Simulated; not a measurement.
Given this structure:

```
CELL_PARAMETERS angstrom
6.41000 0.00000 0.00000
0.00000 6.41000 0.00000
0.00000 0.00000 6.41000
ATOMIC_POSITIONS crystal
Cd 0.00000 0.00000 0.00000
Te 0.25000 0.25000 0.75000
Cd 0.00000 0.50000 0.50000
Te 0.25000 0.75000 0.25000
Cd 0.50000 0.00000 0.50000
Te 0.75000 0.25000 0.25000
Cd 0.50000 0.50000 0.00000
Te 0.75000 0.75000 0.75000
```

**What does this file describe?**

The solid is CdTe. The symmetry is that of F-43m (No. 216), on a face-centred cubic lattice. The structure is of the kind named zinc blende (sphalerite type). The cell comprises 4 formula units: 4 Cd, 4 Te. Cd bonds to four Te in a tetrahedral arrangement at 2.78 Å. Te bonds to four Cd in a tetrahedral arrangement at 2.78 Å. The bonds build a three-dimensional framework.

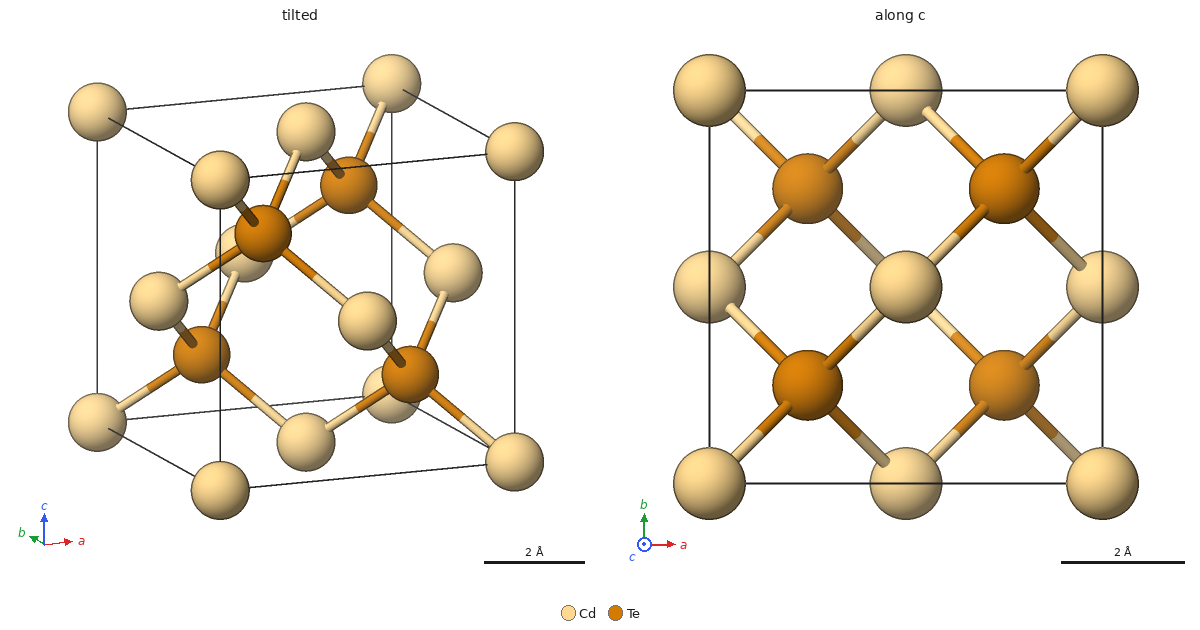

The crystal in a ball-and-stick representation, seen slightly off an axis and along the c axis. The box is the conventional unit cell; atoms on or close to its faces, edges and corners are drawn wherever they repeat.

The cell started as a structure as deposited in the Crystallography Open Database. Earlier steps of the study may have refined or changed the cell and positions. It was the input of a calculation with the program.

Cost: the r2SCAN single point behind this (2 atoms in its input) needed 7.7 s of wall time on one thread of Intel Xeon Platinum 8488C (Sapphire Rapids), with a peak memory of 0.59 GiB. The command was `dft run input.yaml --threads 1 --pin off --max-ram 2560MiB --backend cpu --events-out ev --progress --plain --runs-dir out`. The host was shared, and the program was a development build.
